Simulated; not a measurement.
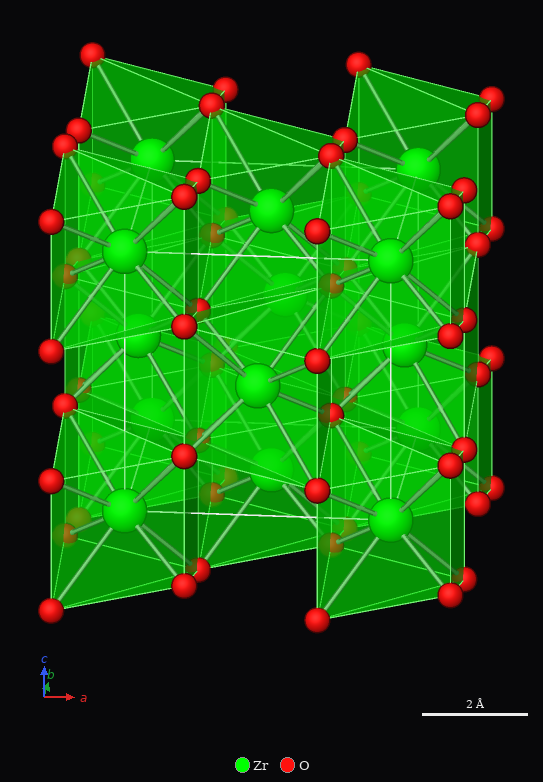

Fig. 1: The starting structure (polyhedral view of the cell of the calculation, seen at an oblique angle; polyhedra are completed across the faces of the cell).

## Geometry relaxation, with input and output: ZrO2

ZrO2 (P4₂/nmc, 12 atoms in the cell), computed with DFT, PBE, plane waves, PAW, no spin polarisation.

The structure derives from a Materials Project entry.

**Log**
```
Engine: dft, x86_64-unknown-linux-gnu
Pseudopotentials: kind: paw
Pseudopotential: Zr, paw, valence charge 12, recommended cutoff 420 eV (normal), Zr.paw
Pseudopotential: O, paw, valence charge 6, recommended cutoff 420 eV (normal), O.paw
Functional definition: PBE
  parameter kappa = 0.804
  parameter beta = 0.06672455060314922
  exchange = pbe_x(kappa = kappa, mu = beta*pi^2/3)
  correlation = pbe_c(beta = beta)
Crystal: 12 atoms, lattice volume = 138.523 Å³
Basis set: ecut = 420 eV, 2697 PW (Γ), exchange–correlation on 72×72×72 points (8 copies of the dense FFT grid, shifted against one another)
Bands: 60, of which v1, the nominal top of the filled ones, is band 48 counted from 1 (47 counted from 0)
Symmetry: 32 space group operations
Space group: P42/nmc (ITA 137), of the structure as read, at distance tolerance 5.2e-5 Å
k-points: 30 of 144
Non-local potential: Zr, projectors of the file, l = 0: 3, l = 1: 2, l = 2: 2, l = 3: 2
Non-local potential: O, projectors of the file, l = 0: 2, l = 1: 2, l = 2: 1
PAW form: soft (Blöchl's): semilocal exchange-correlation on the pseudo side does not see the compensation charge
PAW one-centre angular grid: Zr, 590 points (default); XC on 64 Gauss nodes
PAW one-centre angular grid: O, 110 points (default); XC on 64 Gauss nodes
Initial density: superposition of atomic densities (neutral atoms: chi_scale 0, normalization atom), corrected by the library's trained network
Initial wavefunctions: pseudopotential atomic-orbital guess
Functional: x = pbe(κ = 0.804, μ = 0.2195149727645171), c = pbe(β = 0.06672455060314922)
SCF iter   1: F=—  HF=-21295.694538 eV  |F-HF|=—  |Δ(HF+E_count)|=         —  Δρ=3.09e-3  dr2=3.03e-3  ethr=1.77e-3  ⟨swp⟩=6.2  Hψ=6877  notcnv=0  defer=5
SCF iter   2: F=—  HF=-21295.693998 eV  |F-HF|=—  |Δ(HF+E_count)|=   5.40e-4  Δρ=1.66e-3  dr2=9.35e-4  ethr=3.16e-6  ⟨swp⟩=2.1  Hψ=3614  notcnv=0  defer=65
SCF iter   3: F=—  HF=-21295.694577 eV  |F-HF|=—  |Δ(HF+E_count)|=   5.79e-4  Δρ=2.00e-4  dr2=2.81e-5  ethr=9.73e-7  ⟨swp⟩=2.7  Hψ=3216  notcnv=0  defer=65
SCF iter   4: F=—  HF=-21295.693969 eV  |F-HF|=—  |Δ(HF+E_count)|=   6.08e-4  Δρ=8.29e-5  dr2=8.67e-6  ethr=2.93e-8  ⟨swp⟩=2.0  Hψ=2640  notcnv=0  defer=65
SCF iter   5: F=—  HF=-21295.693973 eV  |F-HF|=—  |Δ(HF+E_count)|=   4.09e-6  Δρ=3.37e-5  dr2=1.05e-6  ethr=9.03e-9  ⟨swp⟩=2.0  Hψ=2592  notcnv=0  defer=65
SCF iter   6: F=—  HF=-21295.693974 eV  |F-HF|=—  |Δ(HF+E_count)|=   8.14e-7  Δρ=1.27e-5  dr2=2.10e-7  ethr=1.10e-9  ⟨swp⟩=2.0  Hψ=2296  notcnv=0  defer=65
SCF iter   7: F=-21295.693975 eV  HF=-21295.693974 eV  |F-HF|=1.10e-8  |Δ(HF+E_count)|=   2.06e-7  Δρ=2.76e-6  dr2=1.25e-8  ethr=1.04e-10  ⟨swp⟩=9.2  Hψ=6483  notcnv=0
SCF 1 converged in 7 iterations: F = -21295.693975 eV  dr2 = 1.25e-8
  greatest PAW one-centre occupation: 0.995 electrons in one spin orbital (limit 2), on the Zr atom at site 3 (counted from 0), in its partial waves of l = 0
relax step   1: F+E_penalty+E_count = -21295.69397450 eV  Δ(F+E_penalty+E_count) = +0.000e0 eV  max|allowed force component| = 5.603e-4 eV/Å  Δτ_max = 0.0000 Å  P = +0.012 GPa  Ω = 138.523 Å³  (7 SCF iters, dr2 threshold 1.00e-7 eV, accepted)
Initial density: handed on by an earlier stage of this run
Initial wavefunctions: pseudopotential atomic-orbital guess (no wavefunctions were taken with the density)
iter 1 solved again at ethr=4.83e-9 eV; its pass at ethr=3.10e-3 eV (dr2=4.63e-6 eV) is discarded
SCF iter   1: F=—  HF=-21295.694597 eV  |F-HF|=—  |Δ(HF+E_count)|=         —  Δρ=4.53e-6  dr2=1.93e-8  ethr=4.83e-9  ⟨swp⟩=4.5  Hψ=12844  notcnv=0
SCF iter   2: F=—  HF=-21295.693974 eV  |F-HF|=—  |Δ(HF+E_count)|=   6.22e-4  Δρ=3.03e-6  dr2=1.19e-8  ethr=2.01e-11  ⟨swp⟩=3.0  Hψ=3623  notcnv=0
SCF iter   3: F=—  HF=-21295.693975 eV  |F-HF|=—  |Δ(HF+E_count)|=   3.54e-9  Δρ=1.74e-6  dr2=4.75e-9  ethr=1.24e-11  ⟨swp⟩=2.3  Hψ=2458  notcnv=0
SCF iter   4: F=-21295.693975 eV  HF=-21295.693975 eV  |F-HF|=8.80e-10  |Δ(HF+E_count)|=   4.82e-9  Δρ=7.50e-7  dr2=7.32e-10  ethr=1.12e-12  ⟨swp⟩=3.3  Hψ=6245  notcnv=0
SCF 2 converged in 4 iterations: F = -21295.693975 eV  dr2 = 7.32e-10
relax step   2: F+E_penalty+E_count = -21295.69397451 eV  Δ(F+E_penalty+E_count) = -2.561e-9 eV  max|allowed force component| = 5.641e-4 eV/Å  Δτ_max = 0.0000 Å  P = +0.011 GPa  Ω = 138.523 Å³  stress off target by 1.98e-2 GPa  SCF on the basis re-selected at this cell (its energy is not comparable with the rows above)  (4 SCF iters)
```

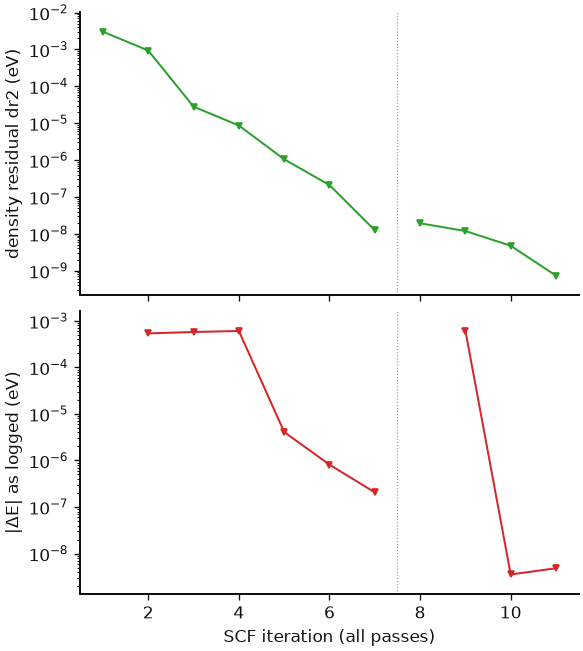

Fig. 2: Convergence of the self-consistent field: density residual dr2 and size of the energy change against the SCF iteration. The dotted lines part the SCF passes of the relaxation: geometry steps, rejected trials and re-solves on a re-selected basis. The passes take 7 and 4 iterations.

```
basis re-selected at this cell: Δ(F+E_penalty+E_count) = -2.561e-9 eV, ΔP = -0.000 GPa vs the last step (what re-selecting the basis moved, of the pressure what is left beyond the Pulay correction that the steps carried, after the strain that the cell walked since its last selection, with what the two solves' SCF thresholds leave and, on support functions, any second-order correction that the steps lacked; it is no measure of the basis error at this ecutwfc). This SCF's stress stands 1.98e-2 GPa from its target on what of the cell is left free (relax.cell.stress_tol is 1.50e-1 GPa) and its largest allowed force component is 5.64e-4 eV/Å (relax.f_tol is 1.50e-2 eV/Å): within both
SCF converged after 4 iterations
Free energy (F): -21295.693975 eV
Harris-Foulkes:  -21295.693975 eV  (|F-HF|=8.80e-10)
Internal energy: -21295.693975 eV  (E = F + TS)
E sigma→0 (E₀):  -21295.693975 eV
Fermi energy:    12.747540 eV
--- Per-component energies (eV) ---
  E_band       = -325.481804
  E_kinetic    = 2744.741979
  E_local      = -4783.963635  (includes V_loc(G=0)·N_el)
  E_nonlocal   = 686.020899
  E_hartree    = 1578.045115
  E_xc         = -1245.879225
  E_vxc        = -1528.589787  (∫ρ·V_xc dr)
  E_paw        = -13075.330028  (= ΣΔE_a)
  E_vpaw       = -599.802677  (= ΣTr[D̂ρ^β])
  E_aug_tail   = 0.020080  (compensation charges beyond the density's cutoff)
  E_ewald      = -7199.349159
  E_smearing   = -0.000000  (= −TS)
  E_closure    = -0.000000  (closes the sum)
  Σ components = -21295.693975   (vs F -21295.693975, Δ=0.00e0)
--- Forces (eV/Å), atoms counted from 1 ---
  atom   1  Zr     0.00000000    -0.00000000    -0.00000000
  atom   2  Zr     0.00000000    -0.00000000    -0.00000000
  atom   3  Zr     0.00000000    -0.00000000     0.00000000
  atom   4  Zr     0.00000000    -0.00000000    -0.00000000
  atom   5  O      0.00000000    -0.00000000     0.00056411
  atom   6  O      0.00000000    -0.00000000     0.00056411
  atom   7  O     -0.00000000    -0.00000000     0.00056411
  atom   8  O     -0.00000000    -0.00000000     0.00056411
  atom   9  O     -0.00000000    -0.00000000    -0.00056411
  atom  10  O     -0.00000000    -0.00000000    -0.00056411
  atom  11  O      0.00000000    -0.00000000    -0.00056411
  atom  12  O      0.00000000    -0.00000000    -0.00056411
  max |Σ_I F_I| component: 3.25e-18 eV/Å
--- Stress (GPa, compression-positive) ---
        0.007334      -0.000000       0.000000
        0.000000       0.007334       0.000000
        0.000000       0.000000       0.019795
  P = ⅓ Tr σ = 0.0115 GPa (0.115 kbar)
--- Band table (eV; the first three rows and the last of 30) ---
  k-point 0: bands = ["-36.7424", "-36.6973", "-36.6891", "-36.6891", "-15.2933", "-15.2933", "-15.2355", "-14.8815", "-14.8815", "-14.7750", "-14.7750", "-14.7492", "-14.7492", "-14.6657", "-14.6196", "-14.6196", "-6.6843", "-5.5153", "-5.2881", "-5.2881", "-4.9885", "-4.7321", "-4.7321", "-4.6842", "5.7108", "5.7108", "6.0683", "6.2442", "6.4386", "6.4386", "8.0644", "8.0644", "8.1857", "8.1857", "8.4169", "8.4169", "9.3908", "9.3908", "9.6636", "9.6636", "9.8779", "9.9594", "9.9594", "10.1900", "10.1900", "10.5637", "10.6327", "10.6327", "14.7662", "15.2897", "15.7807", "15.7807", "15.8839", "16.1517", "16.2336", "16.2336", "16.8350", "16.8350", "17.2446", "17.2446"]
  k-point 1: bands = ["-36.7358", "-36.7039", "-36.6891", "-36.6891", "-15.2361", "-15.2361", "-15.1603", "-14.9452", "-14.9452", "-14.7761", "-14.7761", "-14.7586", "-14.7305", "-14.7305", "-14.6387", "-14.6387", "-6.4520", "-5.4021", "-5.2678", "-5.2018", "-5.2018", "-4.8089", "-4.8089", "-4.8077", "6.0014", "6.0014", "6.4993", "6.6029", "6.6029", "6.7848", "7.7064", "7.7064", "7.8540", "7.8540", "8.4092", "8.4092", "9.1317", "9.3538", "9.3538", "9.6559", "9.6559", "9.7358", "9.8360", "9.8360", "10.4689", "10.4689", "10.6692", "10.6692", "14.9083", "15.5177", "15.6939", "15.8004", "15.8004", "16.1107", "16.3304", "16.3304", "16.8677", "16.8677", "17.1502", "17.1502"]
  k-point 2: bands = ["-36.7199", "-36.7199", "-36.6890", "-36.6890", "-15.0939", "-15.0939", "-15.0939", "-15.0939", "-14.9681", "-14.9681", "-14.7773", "-14.7773", "-14.6887", "-14.6887", "-14.6809", "-14.6809", "-5.8789", "-5.8789", "-5.1138", "-5.1138", "-5.0006", "-5.0006", "-5.0006", "-5.0006", "6.6117", "6.6117", "6.9804", "6.9804", "6.9963", "6.9963", "7.2326", "7.2326", "7.6802", "7.6802", "8.1385", "8.1385", "8.9930", "8.9930", "8.9930", "8.9930", "9.2186", "9.2186", "10.1272", "10.1272", "10.6083", "10.6083", "10.7066", "10.7066", "15.2777", "15.2777", "15.8139", "15.8139", "15.9447", "15.9447", "16.4323", "16.4323", "16.9794", "16.9794", "16.9794", "16.9794"]
  k-point 29: bands = ["-36.7044", "-36.7044", "-36.7044", "-36.7044", "-15.2384", "-15.2384", "-15.2384", "-15.2384", "-14.7354", "-14.7354", "-14.7354", "-14.7354", "-14.6675", "-14.6675", "-14.6675", "-14.6675", "-5.7737", "-5.7737", "-5.7737", "-5.7737", "-4.7472", "-4.7472", "-4.7472", "-4.7472", "6.9984", "6.9984", "6.9984", "6.9984", "7.3525", "7.3525", "7.3525", "7.3525", "8.4001", "8.4001", "8.4001", "8.4001", "8.9837", "8.9837", "8.9837", "8.9837", "9.4366", "9.4366", "9.4366", "9.4366", "9.9335", "9.9335", "9.9335", "9.9335", "15.2392", "15.2392", "15.2392", "15.2392", "15.5864", "15.5864", "15.5864", "15.5864", "16.9967", "16.9967", "16.9967", "16.9967"]
--- Relaxed structure (1 steps of the walk, 1 accepted, 1 SCFs on fresh bases) ---
  F+E_penalty+E_count = -21295.69397451 eV   max|allowed force component| = 5.641e-4 eV/Å   (the final SCF, on the basis selected at the relaxed cell)
  cell:  # Å, volume = 138.5229 Å³
    - [3.621000488, -3.621000488, 0.0]
    - [3.621000488, 3.621000488, 0.0]
    - [0.0, 0.0, 5.2824378129]
  atoms:
    - { symbol: Zr, position: [0.49999999999999994, 0.49999999999999994, 0.0] }
    - { symbol: Zr, position: [0.0, 0.0, 0.0] }
    - { symbol: Zr, position: [0.0, 0.49999999999999994, 0.49999999999999994] }
    - { symbol: Zr, position: [0.49999999999999994, 0.0, 0.49999999999999994] }
    - { symbol: O, position: [0.24999999999999997, 0.7499999999999999, 0.30718938249999994] }
    - { symbol: O, position: [0.7499999999999999, 0.24999999999999997, 0.30718938249999994] }
    - { symbol: O, position: [0.24999999999999997, 0.7499999999999999, 0.8071893825] }
    - { symbol: O, position: [0.7499999999999999, 0.24999999999999997, 0.8071893825] }
    - { symbol: O, position: [0.24999999999999997, 0.24999999999999997, 0.6928106174999998] }
    - { symbol: O, position: [0.7499999999999999, 0.7499999999999999, 0.6928106174999998] }
    - { symbol: O, position: [0.24999999999999997, 0.24999999999999997, 0.19281061749999998] }
    - { symbol: O, position: [0.7499999999999999, 0.7499999999999999, 0.19281061749999998] }
```

**Trajectory as extended XYZ (Å, eV, eV/Å), 2 frames, from step=1 to step=2**
```
12
Lattice="3.6210 -3.6210 0.0000 3.6210 3.6210 0.0000 0.0000 0.0000 5.2824" Properties=species:S:1:pos:R:3:forces:R:3 step=1 energy=-21295.69397 pressure_GPa=0.01
Zr    3.6210    0.0000    0.0000    0.0000   0.0000   0.0000
Zr    0.0000    0.0000    0.0000    0.0000   0.0000   0.0000
Zr    1.8105    1.8105    2.6412    0.0000   0.0000   0.0000
Zr    1.8105   -1.8105    2.6412    0.0000   0.0000   0.0000
O     3.6210    1.8105    1.6227    0.0000   0.0000   0.0006
O     3.6210   -1.8105    1.6227    0.0000   0.0000   0.0006
O     3.6210    1.8105    4.2639    0.0000   0.0000   0.0006
O     3.6210   -1.8105    4.2639    0.0000   0.0000   0.0006
O     1.8105    0.0000    3.6597    0.0000   0.0000  -0.0006
O     5.4315    0.0000    3.6597    0.0000   0.0000  -0.0006
O     1.8105    0.0000    1.0185    0.0000   0.0000  -0.0006
O     5.4315    0.0000    1.0185    0.0000   0.0000  -0.0006
12
Lattice="3.6210 -3.6210 0.0000 3.6210 3.6210 0.0000 0.0000 0.0000 5.2824" Properties=species:S:1:pos:R:3:forces:R:3 step=2 energy=-21295.69397 pressure_GPa=0.01
Zr    3.6210    0.0000    0.0000    0.0000   0.0000   0.0000
Zr    0.0000    0.0000    0.0000    0.0000   0.0000   0.0000
Zr    1.8105    1.8105    2.6412    0.0000   0.0000   0.0000
Zr    1.8105   -1.8105    2.6412    0.0000   0.0000   0.0000
O     3.6210    1.8105    1.6227    0.0000   0.0000   0.0006
O     3.6210   -1.8105    1.6227    0.0000   0.0000   0.0006
O     3.6210    1.8105    4.2639    0.0000   0.0000   0.0006
O     3.6210   -1.8105    4.2639    0.0000   0.0000   0.0006
O     1.8105    0.0000    3.6597    0.0000   0.0000  -0.0006
O     5.4315    0.0000    3.6597    0.0000   0.0000  -0.0006
O     1.8105    0.0000    1.0185    0.0000   0.0000  -0.0006
O     5.4315    0.0000    1.0185    0.0000   0.0000  -0.0006
```

This output came from the following input.

**The input**
```yaml
crystal:
  lattice:
    - [3.621000488, -3.621000488, 0.0]
    - [3.621000488, 3.621000488, 0.0]
    - [0.0, 0.0, 5.2824378129]
  atoms:
    - { symbol: Zr, position: [0.5, 0.5, 0.0] }
    - { symbol: Zr, position: [0.0, 0.0, 0.0] }
    - { symbol: Zr, position: [0.0, 0.5, 0.5] }
    - { symbol: Zr, position: [0.5, 0.0, 0.5] }
    - { symbol: O, position: [0.25, 0.75, 0.3071893825] }
    - { symbol: O, position: [0.75, 0.25, 0.3071893825] }
    - { symbol: O, position: [0.25, 0.75, 0.8071893825] }
    - { symbol: O, position: [0.75, 0.25, 0.8071893825] }
    - { symbol: O, position: [0.25, 0.25, 0.6928106175] }
    - { symbol: O, position: [0.75, 0.75, 0.6928106175] }
    - { symbol: O, position: [0.25, 0.25, 0.1928106175] }
    - { symbol: O, position: [0.75, 0.75, 0.1928106175] }
basis:
  ecutwfc: 420
kpoints:
  mp_grid: { grid: [6, 6, 4] }
hamiltonian:
  xc: pbe
scf:
  occupations: { method: gaussian, width: 0.02 }
  mixing: { preconditioner: kerker }
output:
  forces: true
  eigenvalues: true
  stress: true
relax:
  adjacent_minimum: "off"
  f_tol: 0.015
  max_steps: 60
  cell: { stress_tol: 0.15 }
```

Run as:
```bash
dft run input.yaml --threads 2 --pin off --max-ram 5120MiB --backend cpu --events-out ev --progress --plain --runs-dir out
```

**Results in brief**

| quantity | value |
| --- | --- |
| outcome | converged |
| space group (tolerance 0.01 Å) | P4₂/nmc (137) |
| electrons treated | 96 |
| free energy | −21295.6940 eV |
| Fermi energy | 12.748 eV |
| gap on the k-point mesh | 4.04 eV |
| pressure | 0.01 GPa |
| final volume | 138.52 Å³ |
| largest force (length of the vector) at the end | 0.001 eV/Å |
| final cell | a = 5.121 Å, b = 5.121 Å, c = 5.282 Å, α = 90.00°, β = 90.00°, γ = 90.00° |
| hardware | 2 threads of Intel Xeon @ 2.90GHz (Ice Lake), 192 GiB of memory available, shared host |
| wall time | 18 s (CPU time 34 s) |
| peak memory | 0.58 GiB |

**Notes**

Settings noted for this run: scf.mixing.preconditioner set to kerker.
